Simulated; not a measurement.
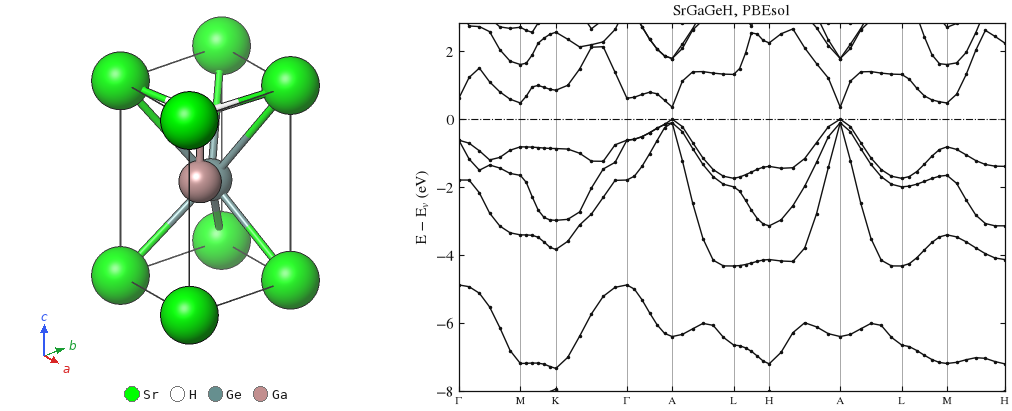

Figure made from data computed with an electronic-structure code.

Band structure, beside the structure. Energies are counted from the top of the valence band. The path runs straight from each named point to the next. The path has few k points, so lines between them are rough.

This input was run:

```
crystal:
  lattice:
    - [4.237483, 0.0, 0.0]
    - [-2.118741, 3.669772, 0.0]
    - [0.0, 0.0, 4.987204]
  atoms:
    - { symbol: Sr, position: [0.0, 0.0, 0.0] }
    - { symbol: H, position: [0.6667, 0.3333, 0.9056] }
    - { symbol: Ge, position: [0.3333, 0.6667, 0.4402] }
    - { symbol: Ga, position: [0.6667, 0.3333, 0.5585] }
  symmetry: { tolerance: 0.0003 }
kpoints:
  mp_grid: { grid: [9, 9, 7], shift: [0, 0, 0] }
  band_path:
    path:
      - [0.0, 0.0, 0.0]
      - [0.5, 3.4e-07, 0.0]
      - [0.33333333, 0.33333367, 0.0]
      - [0.0, 0.0, 0.0]
      - [0.0, 0.0, 0.5]
      - [0.5, 3.4e-07, 0.5]
      - [0.33333333, 0.33333367, 0.5]
      - [0.0, 0.0, 0.5]
      - [0.5, 3.4e-07, 0.5]
      - [0.5, 3.4e-07, 0.0]
      - [0.33333333, 0.33333367, 0.5]
    npoints: 6
magnetization:
  spin_polarized: false
scf:
  occupations: { method: fermi_dirac }
  lower_state_search: "off"
  max_iter: 200
hamiltonian:
  pseudopotentials: { kind: paw }
  xc: pbesol
basis:
  ecutwfc: 420
  fft_grid_basis: typed
output:
  forces: true
  stress: true
  eigenvalues: true
  bader: true
  populations: true
  elf: true
  write_potential: true
  volumetric_format: npy
  dos:
    e_range: [-12, 8]
    de: 0.05
    projected: { site_lists: { Ga: [Ga], Ge: [Ge], H: [H], Sr: [Sr] } }
checkpoint:
  read: saved_state
```

**What does the band structure say about the gap?**

A semiconductor. The gap along this path is 0.35 eV and direct: both edges lie at A.

**How much do the top valence band and the lowest conduction band disperse along the path?**

The top valence band spans 1.7 eV and the lowest conduction band 2.3 eV.

**What are the direct gaps at K, L and A?**

The direct gaps are 1.72 eV at K, 3.06 eV at L and 0.35 eV at A.

Cost: the run behind this (4 atoms in its input) took 50 s of wall time on one thread (processor not recorded). The program was a development build.
